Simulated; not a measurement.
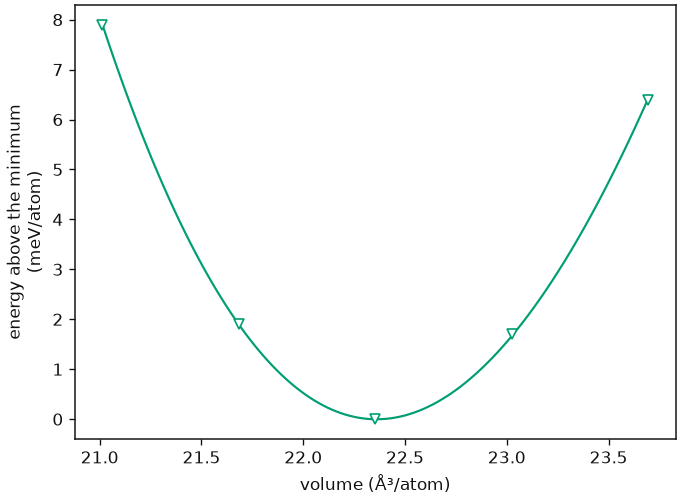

The plot gives the computed energy above the minimum against volume for SiS₂, space group I-42d (No. 122).

The given structure:
```
CELL_PARAMETERS angstrom
-2.77696 2.77696 4.34831
2.77696 -2.77696 4.34831
2.77696 2.77696 -4.34831
ATOMIC_POSITIONS crystal
Si 0.00000 0.00000 0.00000
Si 0.75000 0.25000 0.50000
S 0.37500 0.34271 0.46771
S 0.65729 0.12500 0.03229
S 0.87500 0.90729 0.53229
S 0.09271 0.62500 0.96771
```

Method: third-order Birch-Murnaghan fit to density functional energies at scaled volumes of the given relaxed cell, shape and atoms relaxed at each volume; energies count from the fitted minimum; plane waves with PAW datasets, Γ-centred k mesh. Level: r2SCAN, no spin polarisation.

wave cutoff 500 eV; k mesh 6×6×6; occupations Gaussian; smearing width 0.02 eV.

From this curve and the settings, what does the calculation give for the pressure and gap on the k mesh at the same points?

The pressure falls from 2.00 GPa at volume 21.013 Å³/atom to −1.47 GPa at 23.696 Å³/atom, and changes sign near 22.35 Å³/atom. The gap on the k mesh stays open and runs from 3.221 eV at volume 21.013 Å³/atom to 3.777 eV at 23.696 Å³/atom.

```tsv
volume (Å³/atom)	pressure (GPa)	gap on the k mesh (eV)
21.013	2.00	3.221
21.684	0.97	3.396
22.355	-0.01	3.534
23.025	-0.80	3.660
23.696	-1.47	3.777
```

Wall time of the runs with 6 atoms in the input, where recorded: r2SCAN fixed-volume relaxation (4 runs), 41 to 66 s each; r2SCAN cell relaxation, 63 s. They ran on 2 threads of Arm Neoverse V1. The times give a sense of scale, and aren't a controlled comparison. The hosts were shared, so the times are rough. The program was a development build.
